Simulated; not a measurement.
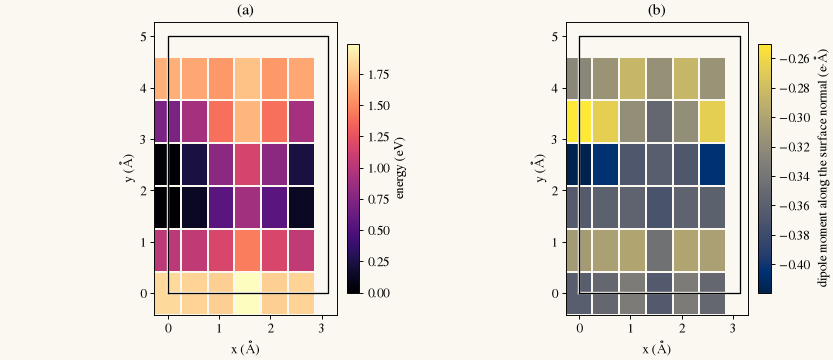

F on an AlN(100) slab cut from the P6_3mc phase, its upper half relaxed before the scan (8 atoms of substrate and one adsorbate in a 1 × 1 cell). F is moved over the surface cell; relaxed at each place: the height of the adsorbate's atoms; substrate rigid; the origin of the map has the adsorbate above N8. Places are given modulo a cell vector. The map is drawn in real space over the plane of the surface. The scan uses a 6 × 6 grid; 24 points were computed and 12 follow by symmetry. Energies: eV, counted from the lowest grid point. With one adsorbate in each 1 × 1 cell, its nearest image is 3.1 Å away, so neighbouring adsorbates interact. All numbers below come from DFT PBE, scalar-relativistic, plane waves, PAW. Settings: cutoff 420 eV, k-mesh 9×6×1, gaussian smearing 0.05 eV, spin-polarised.

Panel (a) is the energy; panel (b) is the computed dipole moment along the surface normal, in e·Å.

Drawn: one coloured cell a grid point, the outline of one cell of the plane.

Question: How does the dipole moment along the surface normal vary over the map, and what is it at the lowest grid point?

Answer: It runs from −0.42 e·Å at (0/6, 3/6) of the cell vectors [nearest 1 Al at 1.73 Å] to −0.25 e·Å at (0/6, 4/6) of the cell vectors [nearest 1 Al at 2.14 Å and 1 N at 2.09 Å]. At the lowest grid point, the top site over a surface Al atom, (0/6, 2/6) of the cell vectors, it is −0.36 e·Å.

| second ↓, first → | 0/6 | 1/6 | 2/6 | 3/6 | 4/6 | 5/6 |
| --- | --- | --- | --- | --- | --- | --- |
| 5/6 | −0.32 | −0.31 | −0.29 | −0.32 | −0.29 | −0.31 |
| 4/6 | −0.25 | −0.27 | −0.32 | −0.35 | −0.32 | −0.27 |
| 3/6 | −0.42 | −0.40 | −0.37 | −0.36 | −0.37 | −0.40 |
| 2/6 | −0.36 | −0.36 | −0.36 | −0.37 | −0.36 | −0.36 |
| 1/6 | −0.31 | −0.30 | −0.30 | −0.34 | −0.30 | −0.30 |
| 0/6 | −0.36 | −0.35 | −0.34 | −0.37 | −0.34 | −0.35 |

PAW datasets: the set soft_1.

Cost: the run behind this (9 atoms in its input) took 42 min on 2 threads of Arm Neoverse V2. Launch command: `dft run input.yaml --threads 2 --pin off --max-ram 6144MiB --backend cpu --events-out ev --progress --plain --runs-dir out`. The host was shared, and the program was a development build.
